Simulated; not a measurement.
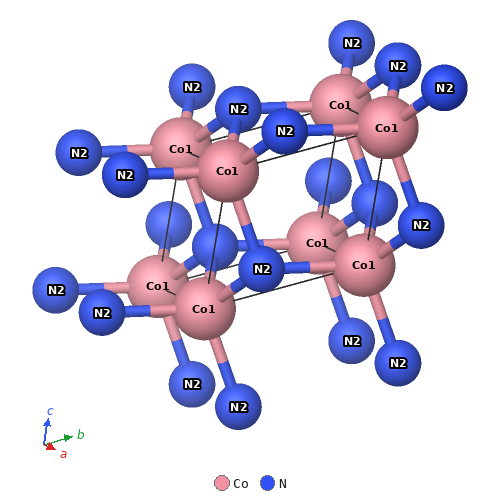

The system is CoN (F-43m, No. 216; 2 atoms in the cell); the picture shows the reference structure. The energy is mapped over volume and a fixed ferromagnetic moment. First axis: volume per atom. Second axis: total spin moment of the cell, held fixed. Nothing is relaxed (shape and fractional coordinates fixed). The scan uses a 9 × 11 grid. Points are written as (first, second). All energies are given in meV/atom relative to the lowest grid point. The moment is held fixed and parallel; antiferromagnetic orders weren't tried. All numbers below come from DFT PBE, scalar-relativistic, plane waves, PAW. Settings: cutoff 520 eV, k-mesh 20×20×20, gaussian smearing 0.15 eV.

Its coordinates:

```yaml
crystal:
  lattice:
    - [0.00000, 2.12390, 2.12390]
    - [2.12390, 0.00000, 2.12390]
    - [2.12390, 2.12390, 0.00000]
  atoms:
    - { symbol: Co, position: [0.00000, 0.00000, 0.00000] }
    - { symbol: N, position: [0.25000, 0.25000, 0.25000] }
```

Range: volume per atom from 7.86 to 11.30 Å³; total spin moment of the cell, held fixed from 0.00 to 2.20 μB.

What will the energy surface look like?

The lowest grid point is at (9.58 Å³, 0.00 μB). It lies on the edge of the map, which is a mirror line here (the non-magnetic state). The highest grid point, (7.86 Å³, 2.20 μB), lies 943 meV/atom above the lowest.

```csv
"second ↓, first →",7.86,8.29,8.72,9.15,9.58,10.01,10.44,10.87,11.30
2.20,943,706,540,430,364,334,331,350,387
1.98,823,599,445,345,289,266,271,297,340
1.76,730,516,371,279,230,214,225,256,304
1.54,646,441,304,220,178,168,184,221,273
1.32,567,372,243,166,130,126,148,189,246
1.10,496,309,187,116,87,88,115,160,221
0.88,436,256,140,75,51,57,88,137,202
0.66,393,218,108,47,26,36,70,123,190
0.44,367,195,88,30,12,24,60,114,183
0.22,352,182,76,20,3,16,53,109,179
0.00,346,177,72,17,0,14,51,107,178
```

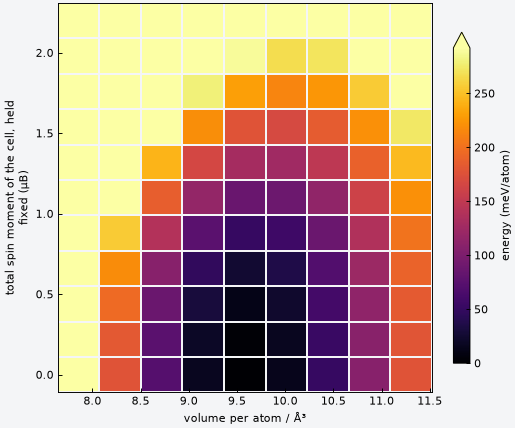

The picture shows one coloured cell a grid point, one colour for all values above the top of the scale.

Time for the 99 points that were run: 26 min on 2 threads of Arm Neoverse V1, with other jobs on the host.
